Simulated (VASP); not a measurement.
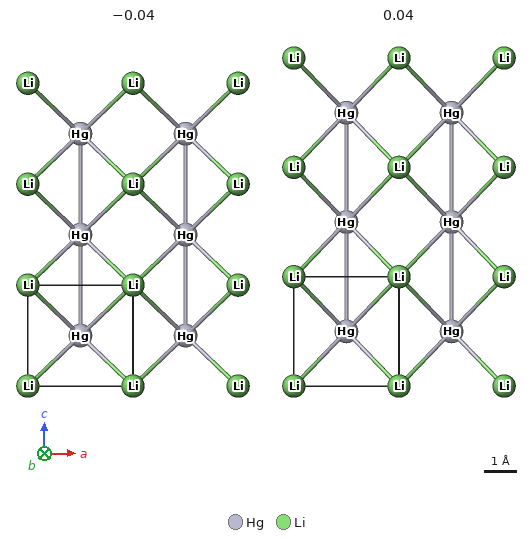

Crystalline LiHg (set up in P4/mmm), held at several strains, with the atoms relaxed (per unit of the tabulated number the cell is strained by 1.0 along c). The picture shows the first and the last member. Style: ball-and-stick. Shown: the cell of the calculation, repeated 2 × 1 × 3 with one cell outlined, along the b axis.

Computed with VASP 6.6.1: PBE, VASP PAW PBE potentials, recommended. (plane-wave cutoff 520 eV; k-point mesh 8 × 8 × 8; occupations fermi-dirac; smearing width 0.05 eV; no spin polarisation)

| strain | energy (meV/atom) |
| --- | --- |
| −0.04 | 12.63 |
| −0.02 | ? |
| −0.01 | 2.53 |
| 0.0 | 0.00 |
| 0.01 | −2.29 |
| 0.02 | −4.18 |
| 0.04 | −6.16 |

### Fill in the missing row.

A parabola through three neighbouring rows (−0.04, −0.01, 0.0) gives, with Lagrange weights, (0.1667)(12.63) + (1.3333)(2.53) + (−0.5000)(0.00) = 5.48 meV/atom. The calculation gives 5.29 meV/atom. The estimate is 0.19 meV/atom too high. The lowest tabulated energy lies at 0.04, so the unstrained cell isn't a minimum along this strain at this level. From the first member to the last: Hg–Hg 3.156 → 3.418 Å, Hg–Li 2.809 → 2.885 Å.

The whole series:

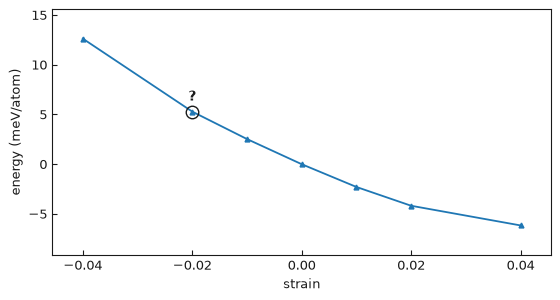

Cost: 7 timed runs behind this (PBE relaxation; inputs of 2 atoms) needed 7.2 to 16 s of wall time each (median 12 s), on one MPI rank of Intel Xeon 6975P-C (Granite Rapids). Launch command: `mpirun -np 1 vasp_std > vasp.out`. The hosts were shared with other jobs.
